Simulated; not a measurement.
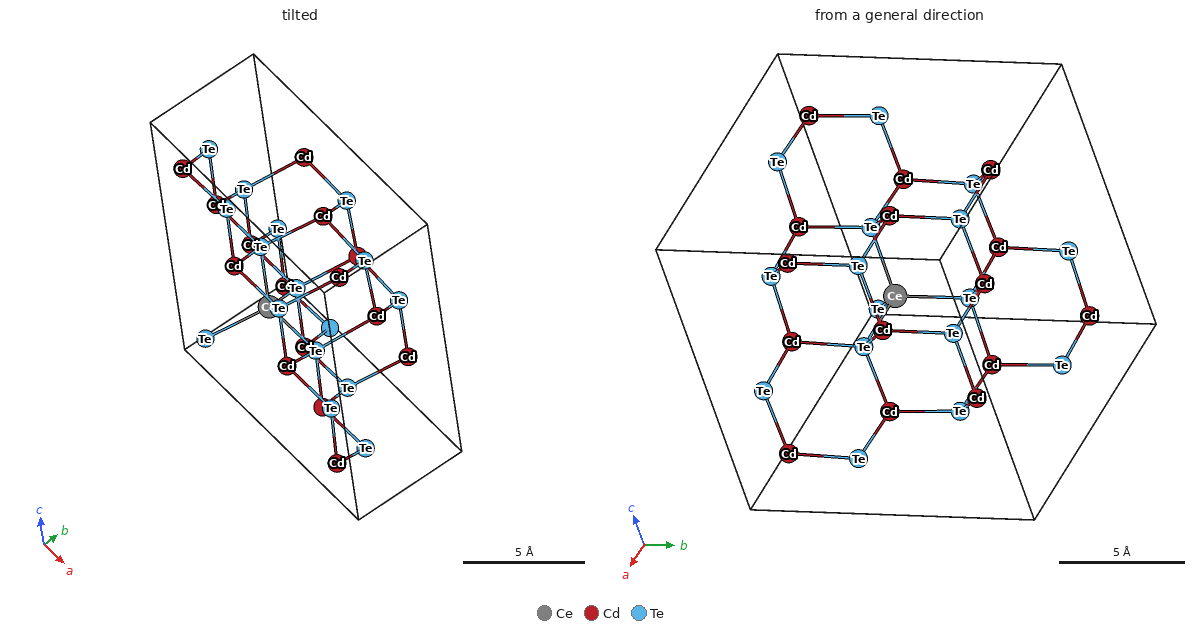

We look at a ball-and-stick model of the crystal slightly off an axis and from a general direction. One supercell is framed, with atoms on its boundary repeated. The host is CdTe, in a cell of 32 sites, and the cell carries a charge of +2.

What imperfection does the supercell contain?

Cerium on a cadmium site (a substitutional impurity). It is bonded to four Te in a tetrahedral arrangement at about 3.0 Å.

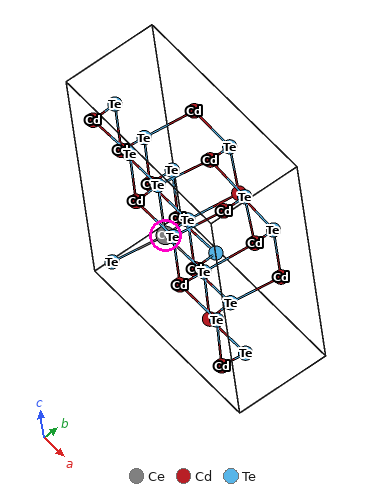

The same cell with a ring at the defect's site.

The atoms were relaxed in the host's cell with the program, DFT PBE+U, scalar-relativistic, plane waves, PAW.

The PBE+U relaxation behind this (32 atoms in its input) took 17 min (wall time) on 8 threads of Intel Xeon at 2.5 GHz (Skylake/Cascade Lake), with a peak memory of 7.1 GiB. The machine was shared, and the program was a development build.
